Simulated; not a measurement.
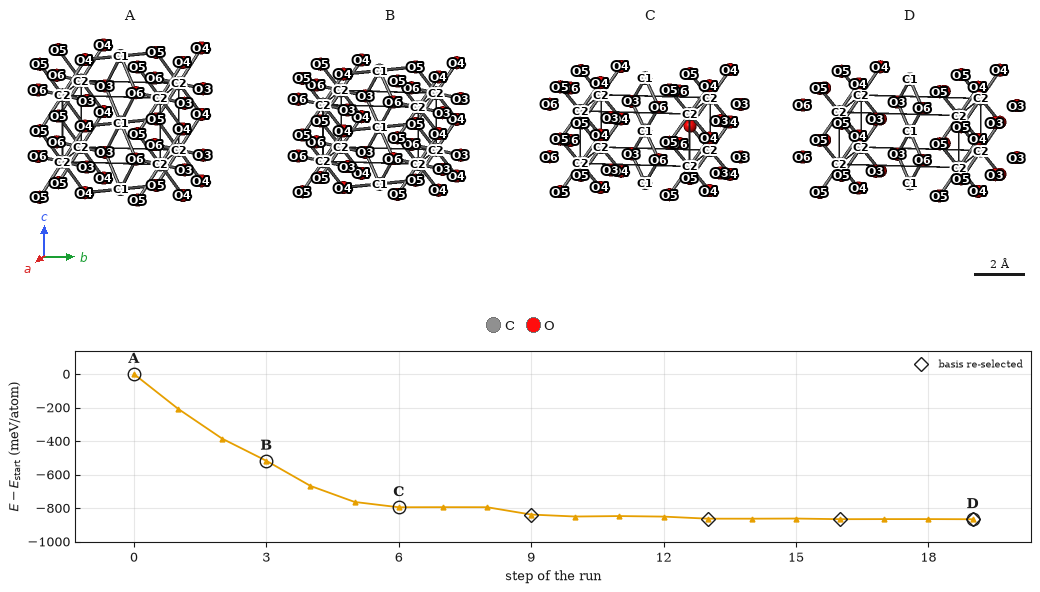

Frames of a relaxation of a crystal of CO2 (a generated structure, set up in Pnnm) (coarse preliminary run), marked on the history of the run. The picture is a ball-and-stick view of the cell of the calculation, seen slightly off an axis.

Case: Sn → C on all its sites, cell and atoms relaxed.

Computed with an electronic-structure code, DFT LDA, scalar-relativistic, plane waves, PAW. (plane-wave cutoff 420 eV; k-point mesh 6 × 6 × 8; occupations gaussian; smearing width 0.1 eV; no spin polarisation; cell and atoms relaxed; force threshold 0.05 eV/Å; at most 60 steps)

Describe the path.

Answer. The energy falls by 866 meV per atom in 15 accepted moves (19 points after the start). Largest force component: 0.34 eV/Å at the start, 0.0075 eV/Å at the end. Pressure: −48.47 GPa at the start and 0.03 GPa at the end. The SCF was repeated 4 times at an unchanged geometry on a basis and grid sized afresh for the cell, which shifted the energy by 43.8 meV per atom at most. The largest moves relative to the cell, 0.35 Å, are those of O3, O4, O5 and O6. O4 goes along [2 −3 0]. C stays in place. The drawn cell changes as follows: a 4.020 → 4.700 Å (+16.9 %), b 4.023 → 4.915 Å (+22.2 %), c 2.716 → 2.126 Å (−21.7 %); the volume changes by +11.8 %. Some distances before and after: C1–O4 1.741 → 2.420 Å, C1–C1 2.716 → 2.126 Å, C1–O3 1.750 → 1.449 Å. Near contacts open: C1–O4 (1.74 → 2.42 Å), C1–O5 (1.74 → 2.42 Å), C2–O3 (1.74 → 2.42 Å), C2–O6 (1.74 → 2.42 Å). Among the angles between lasting bonds that change: O3–C1–O6 78.2° → 85.6°, O3–C1–O3 101.8° → 94.4°, C1–O3–C1 101.8° → 94.4°. The space group (tolerance 0.01 Å) goes from P4_2/mnm (No. 136) to Pnnm (No. 58). Cost: 45 s on 1 thread of Intel(R) Xeon(R) 6975P-C (Granite Rapids), on a shared host, peak memory 0.38 GiB. Energy changes below include the shifts from bases selected anew. From step 0 to 3: O atoms move most (0.07 Å), volume −19.7 %, energy −518 meV per atom. From step 3 to 6: O atoms move most (0.17 Å), volume +21.4 %, energy −277 meV per atom. From step 6 to 19: O atoms move most (0.10 Å), volume +14.7 %, energy −71.4 meV per atom.

| step | E − E(0), meV/atom | largest force component, eV/Å | pressure, GPa | volume, Å³/atom | note |
| --- | --- | --- | --- | --- | --- |
| 0 | 0.00 | 0.3425 | -48.47 | 7.320 |  |
| 1 | -207.32 | 0.9356 | -38.12 | 6.708 |  |
| 2 | -385.56 | 0.9612 | -18.91 | 6.185 |  |
| 3 | -517.67 | 0.6123 | 6.68 | 5.881 |  |
| 4 | -667.52 | 0.7139 | 21.63 | 6.032 |  |
| 5 | -763.18 | 0.1428 | 17.00 | 6.511 |  |
| 6 | -794.89 | 0.1479 | 0.37 | 7.139 |  |
| 7 | -794.42 | 0.0957 | 0.10 | 7.207 |  |
| 8 | -794.61 | 0.0139 | -0.06 | 7.199 |  |
| 9 | -838.40 | 0.0241 | 6.18 | 7.199 | same geometry, new basis |
| 10 | -850.13 | 0.0067 | 2.68 | 7.551 |  |
| 11 | -847.40 | 0.0171 | -1.66 | 7.990 |  |
| 12 | -850.60 | 0.0181 | -0.10 | 7.827 |  |
| 13 | -863.02 | 0.0186 | 1.95 | 7.827 | same geometry, new basis |
| 14 | -863.09 | 0.0020 | 0.74 | 8.024 |  |
| 15 | -862.25 | 0.0195 | -0.14 | 8.117 |  |
| 16 | -866.01 | 0.0194 | 0.09 | 8.117 | same geometry, new basis |
| 17 | -865.54 | 0.1430 | 1.01 | 8.161 |  |
| 18 | -865.49 | 0.0074 | 0.00 | 8.185 |  |
| 19 | -866.28 | 0.0075 | 0.03 | 8.185 | same geometry, new basis |
